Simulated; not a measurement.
**Run report: CoSi$_{2}$, geometry relaxation (part 2 of 2)**

CoSi$_{2}$ (slab, 12 atoms in the cell); DFT PBEsol, scalar-relativistic, plane waves, PAW, no spin polarisation; cutoff 420 eV, 8×6×1 k-mesh, Gaussian smearing of 0.1 eV. The structure derives from an entry of the Crystallography Open Database. The input holds or restrains some coordinates. It belongs to a series of runs on one base structure; here: clean slab, lower half held.

Geometry of the input (Å; fractional positions):
```
3.7565  0.0000  0.0000
0.0000  5.3125  0.0000
0.0000  0.0000  22.6348
Co 0.5000  0.5000  0.3755
Si 0.0000  0.7500  0.3755
Si 0.0000  0.2500  0.3755
Co 0.0000  0.0000  0.4585
Si 0.5000  0.2500  0.4585
Si 0.5000  0.7500  0.4585
Co 0.5000  0.5000  0.5415
Si 0.0000  0.7500  0.5415
Si 0.0000  0.2500  0.5415
Co 0.0000  0.0000  0.6245
Si 0.5000  0.2500  0.6245
Si 0.5000  0.7500  0.6245
```

```
WARN: The input density's exchange-correlation potential varies sharply where the density is thin. Do not read a vacuum level from v_tot or v_xc, or from such a field of the output density. On a cell that repeats whose density bears no net charge and no dipole along the vacuum's axis use v_es (v_loc + v_h of the components); under efield.dipole_correction with no amplitude use v_es + v_field, which holds any external_charges[].barrier, or the levels of the report's work_function block, which leave it out; under a non-zero efield.amplitude the vacuum is tilted and has no level; on a cell that repeats and bears such a dipole with no correction it is tilted too, and efield.dipole_correction with no amplitude gives each side of its ramp a level where efield: is served; in a cell that repeats whose density bears a net charge (total_charge, or a fill off its count) it is curved and has none; of a slab under crystal.periodic whose density bears no net charge use v_es, which has a level on each side, short of where the two are joined; of another it falls or rises all the way out and has none; of a slab beside external_charges read slab_vacuum_level instead, which it has where they leave it neutral. The grid or the basis barely resolves most such structure, and the values can differ between equally converged runs; as a rule a tighter scf.convergence.dr2_threshold does not remove it. Where the density itself ripples (under the LDA too) a higher basis.ecutwfc lessens it. The files hold the spikes' plane waves up to the density's cutoff. Files: v_tot and the like, and their columns of v_z.tsv (output.write_potential); v_xc and the like, and their columns of v_comp_z.tsv (output.write_potential_components); where files of the output density stand in their place, no point of their own thin density is over the threshold below, and this is of outcome.potential() and, of a run that writes arrays (npy), the arrays of these names. Measured: with its Gaussian average of σ = 0.25 Å subtracted twice, the exchange-correlation potential is over 0.1 eV at 3078 of the grid points where the equally averaged density (valence and model cores) is under 1e-3 e/Å³, and 0.216 eV at the most among them, at an averaged density of 3.7e-7 e/Å³. See output.write_potential in the manual, Limitations
SCF converged after 6 iterations
Free energy (F): -25345.900832 eV
Harris-Foulkes:  -25345.900832 eV  (|F-HF|=4.25e-7)
Internal energy: -25345.863386 eV  (E = F + TS)
E sigma→0 (E₀):  -25345.882109 eV
Entropy (-TS):   -0.037446 eV (-3.121 meV/atom)
Fermi energy:    1.069658 eV
Dipole field:    D = 0.000851 V/Å  (p = 0.002125 e·Å, saw-weighted, corrected)
Work function:   Φ+ = 5.0071 eV   Φ− = 5.0264 eV
Levels:          The Fermi level and band energies are counted from a zero that moves with the ramp; work functions are not
--- Per-component energies (eV) ---
  E_band       = -2294.234453
  E_kinetic    = 2177.668333
  E_local      = -94178.356991  (includes V_loc(G=0)·N_el)
  E_nonlocal   = 2023.469879
  E_hartree    = 45438.455353
  E_xc         = -1080.166696
  E_vxc        = -1208.385696  (∫ρ·V_xc dr)
  E_paw        = -9928.831005  (= ΣΔE_a)
  E_vpaw       = -1985.534002  (= ΣTr[D̂ρ^β])
  E_aug_tail   = 0.000313  (compensation charges beyond the density's cutoff)
  E_efield     = 0.000001  (sawtooth field / dipole correction)
  E_vefield    = 0.000146  (∫n·V_field dr)
  E_ewald      = 30200.891264
  E_core_change = 1.006162  (= ΣΔE_core)
  E_smearing   = -0.037446  (= −TS)
  E_closure    = 0.000000  (closes the sum)
  Σ components = -25345.900832   (vs F -25345.900832, Δ=0.00e0)
--- Forces (eV/Å), atoms counted from 1 ---
  atom   1  Co     0.00000000     0.00000000    -0.12010076
  atom   2  Si     0.00000000     0.03412094     0.33299435
  atom   3  Si     0.00000000    -0.03412094     0.33299435
  atom   4  Co     0.00000000     0.00000000     0.22453388
  atom   5  Si     0.00000000     0.06125230    -0.38321471
  atom   6  Si     0.00000000    -0.06125230    -0.38321471
  atom   7  Co     0.00000000     0.00000000     0.00063853
  atom   8  Si     0.00000000    -0.00181994    -0.00401422
  atom   9  Si     0.00000000     0.00181994    -0.00401422
  atom  10  Co     0.00000000     0.00000000     0.00651609
  atom  11  Si     0.00000000    -0.00685746    -0.00151876
  atom  12  Si     0.00000000     0.00685746    -0.00151876
  max |Σ_I F_I| component: 8.10e-5 eV/Å
--- Band table (eV; the first three rows and the last of 20) ---
  k-point 0: bands = ["-93.4682", "-93.4075", "-93.2405", "-93.1835", "-57.0031", "-56.9332", "-56.9136", "-56.8684", "-56.8542", "-56.8214", "-56.7609", "-56.7200", "-56.6928", "-56.6741", "-56.6180", "-56.5572", "-11.7268", "-10.2566", "-8.0173", "-7.6288", "-6.4293", "-6.0586", "-5.7212", "-4.5725", "-4.5274", "-3.3265", "-3.0286", "-2.8457", "-2.4076", "-2.1894", "-2.1143", "-1.9026", "-1.8444", "-1.4914", "-1.3527", "-1.1960", "-1.1789", "-1.1087", "-1.0066", "-0.7621", "-0.6078", "-0.4278", "-0.2360", "-0.0686", "0.0085", "0.0237", "0.0340", "0.2841", "0.7769", "1.4335", "2.4487", "2.6963", "3.1616", "3.7098", "3.8587", "4.2225", "4.3520", "4.7053", "4.7243", "4.9714", "5.2547", "5.3128"]
  k-point 1: bands = ["-93.4682", "-93.4075", "-93.2405", "-93.1835", "-57.0031", "-56.9332", "-56.9136", "-56.8684", "-56.8542", "-56.8214", "-56.7609", "-56.7200", "-56.6928", "-56.6741", "-56.6180", "-56.5572", "-11.5852", "-10.1226", "-8.4184", "-7.9372", "-7.0402", "-5.8686", "-5.1100", "-4.8522", "-3.8659", "-3.4049", "-3.0380", "-2.8629", "-2.5392", "-2.1609", "-2.1229", "-1.9616", "-1.8238", "-1.3595", "-1.1356", "-1.1109", "-1.0926", "-1.0821", "-0.8248", "-0.7884", "-0.4667", "-0.3815", "-0.2507", "-0.2288", "0.0386", "0.1364", "0.1546", "0.7597", "0.7785", "1.1449", "2.2739", "3.1255", "3.1945", "3.2064", "3.2891", "3.4725", "3.9378", "4.8206", "4.9249", "4.9549", "5.5333", "5.6517"]
  k-point 2: bands = ["-93.4682", "-93.4075", "-93.2405", "-93.1835", "-57.0031", "-56.9332", "-56.9136", "-56.8684", "-56.8542", "-56.8214", "-56.7609", "-56.7200", "-56.6928", "-56.6741", "-56.6180", "-56.5572", "-11.1634", "-9.7255", "-9.5320", "-8.2646", "-7.3486", "-6.0389", "-5.4491", "-4.1935", "-3.4140", "-2.9839", "-2.8936", "-2.7517", "-2.7122", "-2.2010", "-2.0833", "-2.0426", "-1.6335", "-1.3360", "-0.9990", "-0.9140", "-0.8877", "-0.8394", "-0.7116", "-0.6299", "-0.4411", "-0.4305", "-0.3045", "0.0472", "0.2208", "0.4419", "0.6361", "0.8319", "0.8612", "1.4471", "1.8001", "2.0295", "2.2437", "2.8375", "3.2256", "3.6690", "4.1030", "4.6917", "4.7881", "4.9281", "5.0719", "5.1665"]
  k-point 19: bands = ["-93.4682", "-93.4075", "-93.2405", "-93.1834", "-57.0029", "-56.9331", "-56.9134", "-56.8684", "-56.8557", "-56.8229", "-56.7624", "-56.7198", "-56.6943", "-56.6739", "-56.6179", "-56.5572", "-8.3900", "-8.3511", "-7.9249", "-7.8755", "-7.0447", "-7.0367", "-7.0210", "-6.9404", "-4.0112", "-3.9522", "-3.8378", "-3.7666", "-2.3617", "-2.3443", "-2.2582", "-2.1982", "-1.5167", "-1.4862", "-1.2970", "-1.2722", "-0.9716", "-0.8842", "-0.7344", "-0.7012", "-0.6638", "-0.6535", "-0.5064", "-0.4620", "-0.0873", "-0.0385", "0.3600", "0.3912", "0.4747", "0.6523", "0.9027", "0.9483", "2.6497", "2.6851", "3.1166", "3.1709", "4.3521", "4.3895", "4.7931", "4.8023", "4.8157", "4.9328"]
--- Relaxed structure (4 steps of the walk, 4 accepted, 0 SCFs on fresh bases) ---
  F+E_penalty+E_count = -25345.90083247 eV   max|allowed force component| = 6.857e-3 eV/Å
  atoms:
    - { symbol: Co, position: [0.5, 0.5, 0.37552851930000003] }
    - { symbol: Si, position: [0.0, 0.7500000000000001, 0.37552851930000003] }
    - { symbol: Si, position: [0.0, 0.25, 0.37552851930000003] }
    - { symbol: Co, position: [0.0, 0.0, 0.45850950640000004] }
    - { symbol: Si, position: [0.5, 0.25, 0.45850950640000004] }
    - { symbol: Si, position: [0.5, 0.7500000000000001, 0.45850950640000004] }
    - { symbol: Co, position: [0.5, 0.5, 0.5407830609975448] }
    - { symbol: Si, position: [1.6021601082361956e-36, 0.7520075650219887, 0.5425426754562682] }
    - { symbol: Si, position: [8.010800541180978e-37, 0.24799243497801124, 0.5425426754562682] }
    - { symbol: Co, position: [0.0, 0.0, 0.62527112937536] }
    - { symbol: Si, position: [0.5, 0.24931895600313253, 0.6222897468230459] }
    - { symbol: Si, position: [0.5, 0.7506810439968676, 0.6222897468230459] }
```

Trajectory as extended XYZ (Å, eV, eV/Å), 4 frames, from step=1 to step=4:
```
12
Lattice="3.7565 0.0000 0.0000 0.0000 5.3125 0.0000 0.0000 0.0000 22.6348" Properties=species:S:1:pos:R:3:forces:R:3 step=1 energy=-25345.87470
Co    1.8783    2.6563    8.5000    0.0000   0.0000  -0.0743
Si    0.0000    3.9844    8.5000    0.0000   0.0349   0.3028
Si    0.0000    1.3281    8.5000    0.0000  -0.0349   0.3028
Co    0.0000    0.0000   10.3783    0.0000   0.0000   0.1222
Si    1.8783    1.3281   10.3783    0.0000   0.0902  -0.3240
Si    1.8783    3.9844   10.3783    0.0000  -0.0902  -0.3240
Co    1.8783    2.6563   12.2565    0.0000   0.0000  -0.1221
Si    0.0000    3.9844   12.2565    0.0000   0.0902   0.3241
Si    0.0000    1.3281   12.2565    0.0000  -0.0902   0.3241
Co    0.0000    0.0000   14.1348    0.0000   0.0000   0.0742
Si    1.8783    1.3281   14.1348    0.0000   0.0349  -0.3028
Si    1.8783    3.9844   14.1348    0.0000  -0.0349  -0.3028
12
Lattice="3.7565 0.0000 0.0000 0.0000 5.3125 0.0000 0.0000 0.0000 22.6348" Properties=species:S:1:pos:R:3:forces:R:3 step=2 energy=-25345.89389
Co    1.8783    2.6563    8.5000    0.0000   0.0000  -0.1009
Si    0.0000    3.9844    8.5000    0.0000   0.0325   0.3180
Si    0.0000    1.3281    8.5000    0.0000  -0.0325   0.3180
Co    0.0000    0.0000   10.3783    0.0000   0.0000   0.1661
Si    1.8783    1.3281   10.3783    0.0000   0.0674  -0.3646
Si    1.8783    3.9844   10.3783    0.0000  -0.0674  -0.3646
Co    1.8783    2.6563   12.2443    0.0000   0.0000  -0.0091
Si    0.0000    3.9886   12.2676    0.0000   0.0603   0.1713
Si    0.0000    1.3239   12.2676    0.0000  -0.0603   0.1713
Co    0.0000    0.0000   14.1435    0.0000   0.0000   0.0312
Si    1.8783    1.3267   14.1098    0.0000   0.0266  -0.1694
Si    1.8783    3.9858   14.1098    0.0000  -0.0266  -0.1694
12
Lattice="3.7565 0.0000 0.0000 0.0000 5.3125 0.0000 0.0000 0.0000 22.6348" Properties=species:S:1:pos:R:3:forces:R:3 step=3 energy=-25345.90072
Co    1.8783    2.6563    8.5000    0.0000   0.0000  -0.1247
Si    0.0000    3.9844    8.5000    0.0000   0.0328   0.3340
Si    0.0000    1.3281    8.5000    0.0000  -0.0328   0.3340
Co    0.0000    0.0000   10.3783    0.0000   0.0000   0.2259
Si    1.8783    1.3281   10.3783    0.0000   0.0548  -0.3948
Si    1.8783    3.9844   10.3783    0.0000  -0.0548  -0.3948
Co    1.8783    2.6563   12.2369    0.0000   0.0000   0.0435
Si    0.0000    3.9952   12.2811    0.0000  -0.0003  -0.0140
Si    0.0000    1.3173   12.2811    0.0000   0.0003  -0.0140
Co    0.0000    0.0000   14.1542    0.0000   0.0000  -0.0114
Si    1.8783    1.3251   14.0836    0.0000  -0.0033   0.0079
Si    1.8783    3.9874   14.0836    0.0000   0.0033   0.0079
12
Lattice="3.7565 0.0000 0.0000 0.0000 5.3125 0.0000 0.0000 0.0000 22.6348" Properties=species:S:1:pos:R:3:forces:R:3 step=4 energy=-25345.90083
Co    1.8783    2.6563    8.5000    0.0000   0.0000  -0.1201
Si    0.0000    3.9844    8.5000    0.0000   0.0341   0.3330
Si    0.0000    1.3281    8.5000    0.0000  -0.0341   0.3330
Co    0.0000    0.0000   10.3783    0.0000   0.0000   0.2245
Si    1.8783    1.3281   10.3783    0.0000   0.0613  -0.3832
Si    1.8783    3.9844   10.3783    0.0000  -0.0613  -0.3832
Co    1.8783    2.6563   12.2405    0.0000   0.0000   0.0006
Si    0.0000    3.9950   12.2803    0.0000  -0.0018  -0.0040
Si    0.0000    1.3175   12.2803    0.0000   0.0018  -0.0040
Co    0.0000    0.0000   14.1529    0.0000   0.0000   0.0065
Si    1.8783    1.3245   14.0854    0.0000  -0.0069  -0.0015
Si    1.8783    3.9880   14.0854    0.0000   0.0069  -0.0015
```

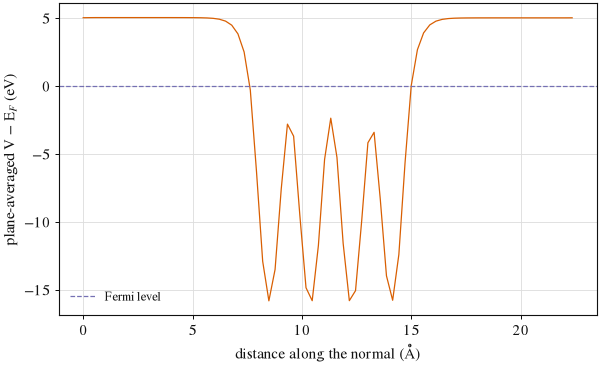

Figure 1. Plane average of the electrostatic potential energy of an electron across the cell, from the Fermi level. The vacuum level lies 5.01 eV above the Fermi level.

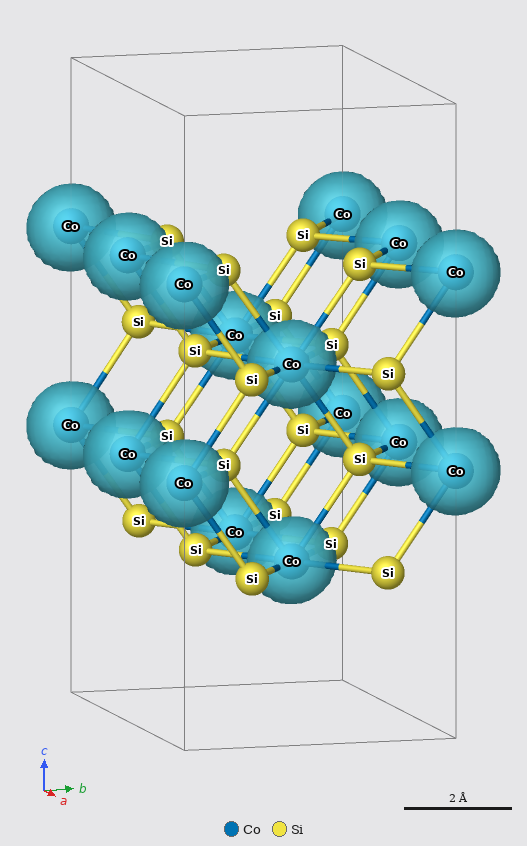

Figure 2. Isosurface of the valence charge density (pseudo) at 1 e/Å³ (cyan), seen slightly off an axis. Sticks mark near contacts. At this value the density breaks into separate islands; it holds about 55 % of the electrons treated as valence (semicore included). It is pinched off along the Co–Si (2.28 Å) contacts. On the grid the lowest density along these lines, outside the cores, is 0.49 e/Å³ (Co–Si, 2.28 Å). The fields are those of the smooth PAW valence density.

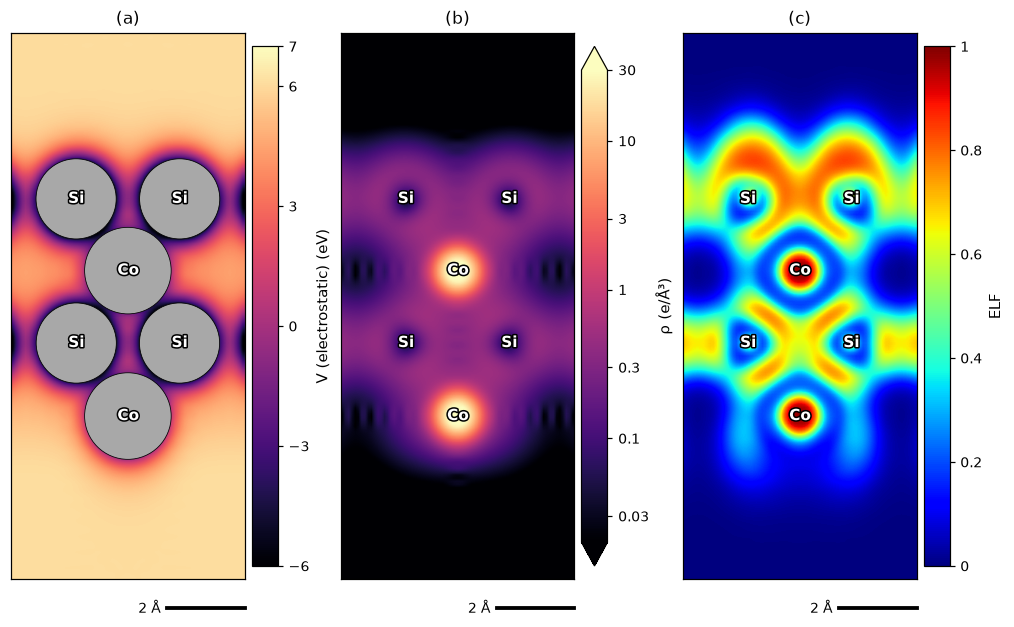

Figure 3. (a) electrostatic potential energy of an electron; (b) valence electron density; (c) electron localisation function on the (100) plane of the calculation cell, a cut from vacuum to vacuum. Grey discs, where drawn, cover atomic cores. The section cuts through Co and Si sites. Co–Si (2.28 Å): the density is about 0.52 e/Å³ at the midpoint; the ELF is about 0.50 at the midpoint. The density dies away to nearly zero in the vacuum. The strong features right at Co lie inside the PAW spheres (semicore, d or f shells) and say nothing about bonding.

Summary:

- outcome: converged under the restraints of the input
- electrons treated: 100
- free energy: −25345.9008 eV
- work function, top face: 5.01 eV
- work function, bottom face: 5.03 eV
- Fermi energy: 1.070 eV
- gap on the k-point mesh: none (metallic)
- final volume: 451.71 Å³
- work function (upper face): 5.01 eV
- largest force (length of the vector) at the end, held atoms and coordinates included: 0.388 eV/Å
- wall time: 2 min (CPU time 3.9 min)
- peak memory: 0.94 GiB

Notes:

The program warns: the exchange-correlation potential is rough where the density is thin. The run has no spin polarisation, so a magnetic state may lie lower.

Hardware used: 2 threads of Arm Neoverse V2. The host was shared with other jobs. The program was a development build.
